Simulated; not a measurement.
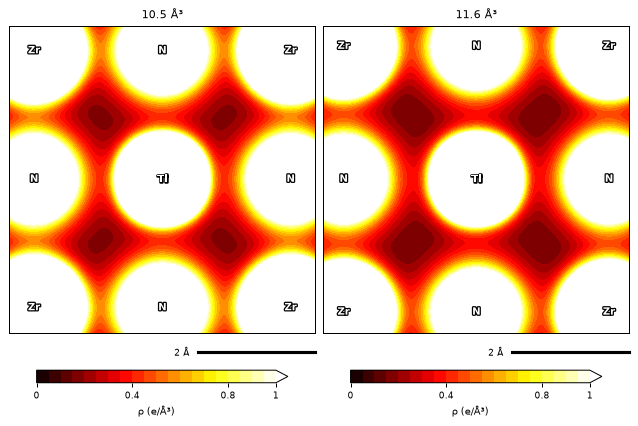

ZrTiN$_{2}$. The valence charge density (pseudo) of cells scaled evenly to different volumes (given per atom above each panel), on the (110) plane of each (indices in the axes of the cell below), at one length scale and on one colour scale.

A structure from a database of computed crystals, not necessarily the ambient phase.

All numbers below come from an electronic-structure code, Kohn-Sham DFT of a periodic cell, r2SCAN, built-in PAW.

The density is the valence pseudo-density of a PAW calculation; it isn't the true density close to the nuclei.

The largest cell:

```xyz
4
Lattice="3.2003 0.0000 0.0000 0.0000 3.2003 0.0000 0.0000 0.0000 4.5183" Properties=species:S:1:pos:R:3 pbc="T T T"
Zr    0.0000    0.0000    0.0000
Ti    1.6002    1.6002    2.2592
N     1.6002    1.6002    0.0000
N     0.0000    0.0000    2.2592
```

| volume (Å³/atom) | Ti–N contact in the plane (Å) | ρ at its midpoint (e/Å³) | pressure (GPa) | 
| --- | --- | --- | --- |
| 10.46 | 2.184 | 0.434 | 13.0 | 
| 11.12 | 2.230 | ? | ? | 
| 11.57 | 2.259 | 0.378 | −13.7 | 

### Estimate the missing row, and compare with the calculation.

Over the known rows ln ρ falls by 1.84 per Å of Ti–N distance (the line through the two), which gives 0.399 e/Å³ at 2.230 Å; the calculation gives 0.400 e/Å³. For the pressure, a straight line in volume between the neighbouring rows gives −2.9 GPa; the calculation gives −4.6, lower because pressure rises ever faster on compression.

Timing: 3 timed runs behind this (r2SCAN single point; inputs of 4 atoms) took 5.6 to 6.2 s of wall time each, on 2 threads of Arm Neoverse V1. Launch command: `dft run input.yaml --threads 2 --pin off --max-ram 5632MiB --backend cpu --events-out ev --progress --plain --runs-dir out`. The hosts were shared, and the program was a development build.
